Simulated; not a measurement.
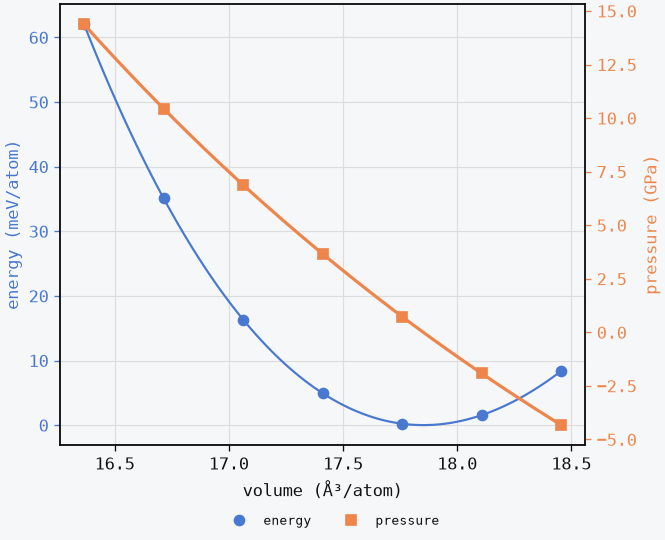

The plot gives the computed energy and pressure against volume for SiO₂, space group I4/mmm (No. 139).

Starting cell:
```cif
data_structure
_symmetry_space_group_name_H-M 'P 1'
_symmetry_Int_Tables_number 1
_cell_length_a 6.8425
_cell_length_b 6.8425
_cell_length_c 6.8425
_cell_angle_alpha 98.377
_cell_angle_beta 98.377
_cell_angle_gamma 135.122
_cell_volume 208.93
loop_
_atom_site_label
_atom_site_type_symbol
_atom_site_fract_x
_atom_site_fract_y
_atom_site_fract_z
_atom_site_occupancy
Si1 Si 0.82311 0.82311 0.64622 1
Si2 Si 0.17689 0.82311 0.00000 1
Si3 Si 0.82311 0.17689 0.00000 1
Si4 Si 0.17689 0.17689 0.35378 1
O1 O 0.00000 0.79145 0.79145 1
O2 O 0.20855 0.00000 0.20855 1
O3 O 0.79145 0.00000 0.79145 1
O4 O 0.00000 0.20855 0.20855 1
O5 O 0.00000 0.00000 0.50000 1
O6 O 0.50000 0.00000 0.00000 1
O7 O 0.00000 0.50000 0.00000 1
O8 O 0.50000 0.50000 0.50000 1
```

Computed with an electronic-structure code: plane-wave DFT, no spin polarisation; energies at scaled volumes of the given cell, shape and fractions fixed, counted from the fit's minimum, third-order Birch-Murnaghan fit. Level: PBE.

- k mesh: 6×6×6
- occupations: Fermi–Dirac
- smearing width: 0.05 eV
- potentials: built-in PAW
- wave cutoff: 420 eV
- density cutoff: 1680 eV

### How stiff is the solid, and where is its volume at rest?

A third-order Birch–Murnaghan fit gives V0 = 17.85 Å³/atom, B0 = 139 GPa and B′ = 4.0.

### How does the pressure vary with volume?

It falls from 14.37 GPa at volume 16.37 Å³/atom to −4.33 GPa at 18.46 Å³/atom, and changes sign near 17.86 Å³/atom.

Note: the atomic fractions, and in a volume scan the shape, are frozen while scaling, which makes layered, chain and framework solids too stiff.

The PBE equation of state behind this (12 atoms in its input) took 35 s of wall time on 4 threads of Arm Neoverse V1. The host was shared, and the program was a development build.
